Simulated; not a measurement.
Read the following structure.

```
Fe As
1.0
     5.41377    0.00000    0.00000
     0.00000    3.29326    0.00000
     0.00000    0.00000    5.99815
Fe As
4 4
Direct
  0.00037 0.75000 0.19977
  0.99963 0.25000 0.80023
  0.49963 0.25000 0.69977
  0.50037 0.75000 0.30023
  0.80090 0.75000 0.57519
  0.19910 0.25000 0.42481
  0.69910 0.25000 0.07519
  0.30090 0.75000 0.92481
```

**Work out the structure from the coordinates.**

The stoichiometry is FeAs. Its lattice is primitive orthorhombic, its space group Pnma (No. 62). Atoms per cell: 8 (4 Fe, 4 As). About every Fe there are six As in a distorted octahedral arrangement at 2.32 to 2.50 Å. Each As atom has six Fe at 2.32 to 2.50 Å around it. Not all metal-metal contacts are counted. The bonds build a three-dimensional framework.

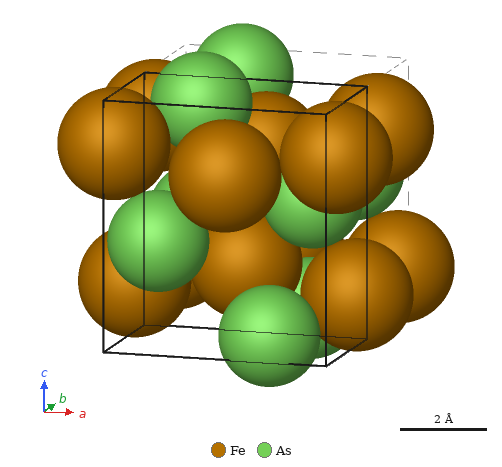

The figure gives a space-filling picture of the atoms, viewed slightly off an axis. The conventional unit cell (solid box) is repeated to 1×2×1 cells. Colours: iron orange, arsenic green.

Origin of the cell: a structure as deposited in the Crystallography Open Database. Earlier steps of the study may have refined or changed the cell and positions. It went into a calculation with the program.

Timing: the PBE single point behind this (8 atoms in its input) took 6.2 min on 2 threads of Arm Neoverse V1, with a peak memory of 2 GiB. Launch command: `dft run input.yaml --threads 2 --pin off --max-ram 5120MiB --backend cpu --events-out ev --progress --plain --runs-dir out`. The host was shared, and the program was a development build.
